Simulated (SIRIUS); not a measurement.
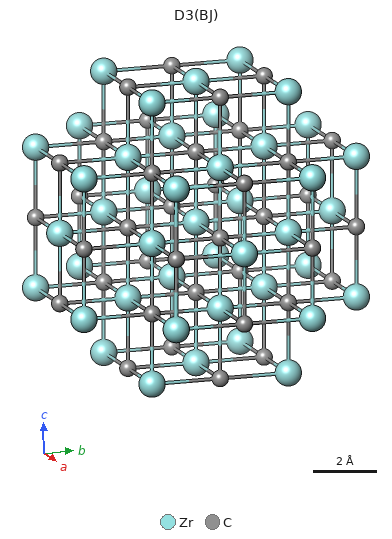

Solid ZrC (set up in Fm-3m), relaxed (cell and atoms) with several dispersion corrections. The picture shows the result with D3(BJ). A ball-and-stick model of the conventional cell (4 times the calculation's cell), seen slightly off an axis. Lengths and directions refer to the drawn axes.

Computed with SIRIUS 7.10.0: revPBE, dojo-sr-pbe-0.4.1-standard. (plane-wave cutoff 1127 eV; k-point mesh 5 × 5 × 5; occupations fermi-dirac; smearing width 0.05 eV; optimiser BFGS; no spin polarisation)

| dispersion correction | volume (Å³/atom) | a (Å) |
| --- | --- | --- |
| D4 | ? | ? |
| D3(BJ) | 12.600 | 4.654 |
| D3 | 12.705 | 4.667 |
| none | 13.179 | 4.724 |

Q: Fill in the missing row.

A: With D4 the volume falls between D3 (12.705) and none (13.179). The calculation gives 12.788 Å³/atom (a = 4.677 Å). In order of volume: D3(BJ) < D3 < D4 < none; the spread is 4.6 %.

Whether another phase lies lower wasn't checked.

Wall-clock times with 2 atoms in the input: revPBE cell relaxation, 38 s; revPBE+D3 cell relaxation, 38 s; revPBE+D3(BJ) cell relaxation, 50 s; revPBE+D4 cell relaxation, 57 s. They ran on one thread of Arm Neoverse V1. Each time covers all that its run computed. The hosts were shared with other jobs, which can slow a run.
